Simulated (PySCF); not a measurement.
# Tda calculation of BN

- system: BN (F-43m, 2 atoms in the cell)
- method: Hartree-Fock of a periodic cell in Gaussian orbitals, HF, pob-tzvp-rev2 (all-electron), TDA, no spin polarisation (PySCF 2.14.0)

The structure derives from a Materials Project entry.

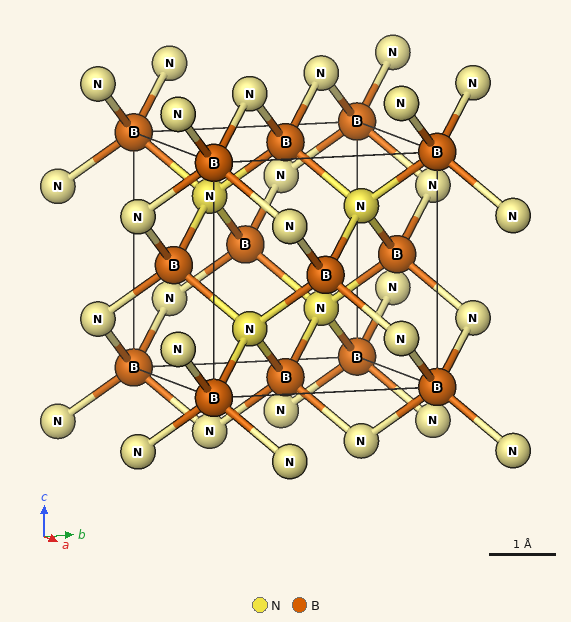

*The input geometry (ball-and-stick view of the cell 4 times as large as that of the calculation, set on its symmetry axes, seen slightly off an axis; neighbours outside the cell are drawn fainter).*

Near neighbours in the crystal (not all of them lie inside the picture): N has 4 B at 1.57 Å; B has 4 N at 1.57 Å.

Summary:

```csv
quantity,value
outcome,converged
space group (tolerance 0.01 Å),F-43m (216)
electrons in bands,12
free energy,−2156.2302 eV
total energy,−2156.2302 eV
Fermi energy,6.661 eV
gap on the k-point mesh,15.60 eV
hardware,"4 threads of Intel Xeon @ 2.50GHz (Skylake/Cascade Lake), 189 GiB of memory available, shared host"
wall time,52 s (CPU time 2.8 min)
peak memory,0.23 GiB
```

Remarks:

Points of doubt noted for this run: coarse mesh; small mesh and basis. The k-point mesh may be coarse for a cell of this size, so the results may not be converged.

Input:
```python
import json
import numpy as np
from pyscf.pbc import gto, scf, dft, df

cell = gto.Cell()
cell.basis = 'pob-tzvp-rev2'
cell.fromfile('BN.xyz')
cell.exp_to_discard = 0.1
cell.precision = 1e-08
cell.max_memory = 5040  # MB
cell.verbose = 4
cell.build()

res = {}
kpts = cell.make_kpts([2, 2, 2])
mf = scf.KRHF(cell, kpts, exxdiv='ewald')
mf = mf.density_fit()
mf.with_df._cderi = 'cderi.h5'  # three-centre integrals saved by an earlier run on this cell, basis and mesh
mf.conv_tol = 1e-08
mf.max_cycle = 60

mf.kernel()
res.update(converged=bool(mf.converged), e_tot=mf.e_tot, nelec=cell.nelectron, nao=cell.nao, mesh=list(map(int, cell.mesh)), a=cell.lattice_vectors().tolist(), coords=cell.atom_coords().tolist(),
           mo_energy=[np.real(x).tolist() for x in mf.mo_energy], mo_occ=[np.real(x).tolist() for x in mf.mo_occ])
res.update(kpts=cell.get_scaled_kpts(kpts).tolist())
res['parts'] = {k: float(np.real(v)) for k, v in mf.scf_summary.items() if np.isscalar(v)}
json.dump(res, open('results.json', 'w'))
if not mf.converged:
    raise SystemExit('SCF not converged')

print('levels (eV)')
for i, kp in enumerate(res['kpts'][:40]):
    print('k %7.4f %7.4f %7.4f  ' % tuple(kp), ' '.join('%.3f' % (x * 27.211386) for x in res['mo_energy'][i][:11]))

# Mulliken populations
dm, s = np.asarray(mf.make_rdm1()), np.asarray(mf.get_ovlp())
sites = cell.aoslice_by_atom()[:, 2:]
tot = np.einsum('kij,kji->i', dm, s).real / len(kpts)
res['mulliken'] = [cell.atom_charge(i) - tot[a0:a1].sum() for i, (a0, a1) in enumerate(sites)]
print('Mulliken charges', np.round(res['mulliken'], 5))

from pyscf.pbc import tdscf
td = tdscf.KTDA(mf)
td.nstates = 5
td.kshift_lst = [0]
td.conv_tol = 1e-5
td.kernel()
res.update(excitations=np.real(td.e[0]).tolist(), post_converged=bool(np.all(td.converged)))
res['done'] = True
json.dump(res, open('results.json', 'w'))
```

File BN.xyz:
```
2
Lattice="0.0000000000 1.8130010000 1.8130010000 1.8130010000 0.0000000000 1.8130010000 1.8130010000 1.8130010000 0.0000000000" Properties=species:S:1:pos:R:3 pbc="T T T"
N      0.9065005000      0.9065005000      0.9065005000
B      0.0000000000      0.0000000000      0.0000000000
```

Launched with:
```bash
OMP_NUM_THREADS=4 python -u run.py > log
```

Log:
```
Discarded 0 diffused primitive functions, 0 contracted functions

******** <class 'pyscf.pbc.scf.khf.KRHF'> ********
method = KRHF
initial guess = minao
damping factor = 0
level_shift factor = 0
DIIS = <class 'pyscf.scf.diis.CDIIS'>
diis_start_cycle = 1
diis_space = 8
diis_damp = 0
SCF conv_tol = 1e-08
SCF conv_tol_grad = None
SCF max_cycles = 60
direct_scf = True
direct_scf_tol = 1e-13

******** PBC SCF flags ********
N kpts = 8
Exchange divergence treatment (exxdiv) = ewald
    madelung (= occupied orbital energy shift) = 0.3345564239667311
    Total energy shift due to Ewald probe charge = -1/2 * Nelec*madelung = -2.0073385438
DF object = <pyscf.pbc.df.df.GDF object>
Set gradient conv threshold to 0.0001

******** <class 'pyscf.pbc.df.rsdf_builder._RSNucBuilder'> ********
mesh = [9 9 9] (729 PWs)
ke_cutoff = 13.453209543922794
omega = 0.4629879168922588
exclude_d_aux = False
exclude_dd_block = True
j2c_eig_always = False
has_long_range = True
init E= -80.385256655057
  HOMO = 0.462609295748  LUMO = 0.743086319436  gap/eV = 7.63217
cycle= 1 E= -79.2141208740079  delta_E= 1.17  |g|= 0.86  |ddm|= 7.88
  HOMO = 0.270376269289  LUMO = 0.814002474458  gap/eV = 14.79282
cycle= 2 E= -79.2372895646906  delta_E= -0.0232  |g|= 0.303  |ddm|= 1.29
  HOMO = 0.241775874794  LUMO = 0.816875131563  gap/eV = 15.64925
cycle= 3 E= -79.2396826719329  delta_E= -0.00239  |g|= 0.0745  |ddm|= 0.302
  HOMO = 0.245131196591  LUMO = 0.818256803845  gap/eV = 15.59554
cycle= 4 E= -79.2399855789124  delta_E= -0.000303  |g|= 0.0123  |ddm|= 0.126
  HOMO = 0.2449286294  LUMO = 0.818239688147  gap/eV = 15.60059
cycle= 5 E= -79.23999907977  delta_E= -1.35e-05  |g|= 0.00224  |ddm|= 0.0302
  HOMO = 0.244799505598  LUMO = 0.818247355474  gap/eV = 15.60431
cycle= 6 E= -79.2399995561122  delta_E= -4.76e-07  |g|= 0.00027  |ddm|= 0.00773
  HOMO = 0.244803647329  LUMO = 0.818253482391  gap/eV = 15.60436
cycle= 7 E= -79.2399995630431  delta_E= -6.93e-09  |g|= 4.13e-05  |ddm|= 0.000866
  HOMO = 0.244802509976  LUMO = 0.818253882032  gap/eV = 15.60441
```

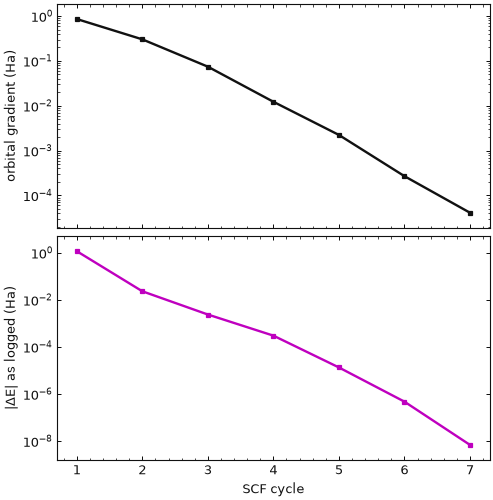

*Convergence of the self-consistent field: orbital gradient and size of the energy change against the SCF cycle.*

The residual falls at every step.

```
Extra cycle  E= -79.2399995631746  delta_E= -1.32e-10  |g|= 1.84e-05  |ddm|= 9.02e-05
converged SCF energy = -79.2399995631746
levels (eV)
k  0.0000  0.0000  0.0000   -404.631 -190.877 -19.265 6.661 6.661 6.661 27.712 27.712 27.712 29.810 47.369
k -0.0000 -0.0000  0.5000   -404.635 -190.878 -14.011 -6.026 4.395 4.395 28.992 29.713 29.713 36.339 45.275
k  0.0000  0.5000 -0.0000   -404.635 -190.878 -14.011 -6.026 4.395 4.395 28.992 29.713 29.713 36.339 45.275
k  0.0000  0.5000  0.5000   -404.636 -190.878 -12.223 -4.189 0.899 0.899 22.266 27.297 39.111 39.111 41.953
k  0.5000  0.0000  0.0000   -404.635 -190.878 -14.011 -6.026 4.395 4.395 28.992 29.713 29.713 36.339 45.275
k  0.5000  0.0000  0.5000   -404.636 -190.878 -12.223 -4.189 0.899 0.899 22.266 27.297 39.111 39.111 41.953
k  0.5000  0.5000  0.0000   -404.636 -190.878 -12.223 -4.189 0.899 0.899 22.266 27.297 39.111 39.111 41.953
k  0.5000  0.5000  0.5000   -404.635 -190.878 -14.011 -6.026 4.395 4.395 28.992 29.713 29.713 36.339 45.275
Mulliken charges [-1.64932  1.64932]

******** <class 'pyscf.pbc.tdscf.krhf.TDA'> for <class 'pyscf.pbc.scf.khf.KRHF'> ********
nstates = 5 singlet
deg_eia_thresh = 1.000e-03
kshift_lst = [0]
wfnsym = None
conv_tol = 1e-05
eigh lindep = 1e-12
eigh level_shift = 0
eigh max_cycle = 100

******** <class 'pyscf.pbc.df.rsdf_builder._RSNucBuilder'> ********
mesh = [9 9 9] (729 PWs)
ke_cutoff = 13.453209543922794
omega = 0.4629879168922588
exclude_d_aux = False
exclude_dd_block = True
j2c_eig_always = False
has_long_range = True
kshift = 0  Excited State energies (eV)
[10.93504826 10.93504826 10.93506002 11.30409239 11.30410691]
```
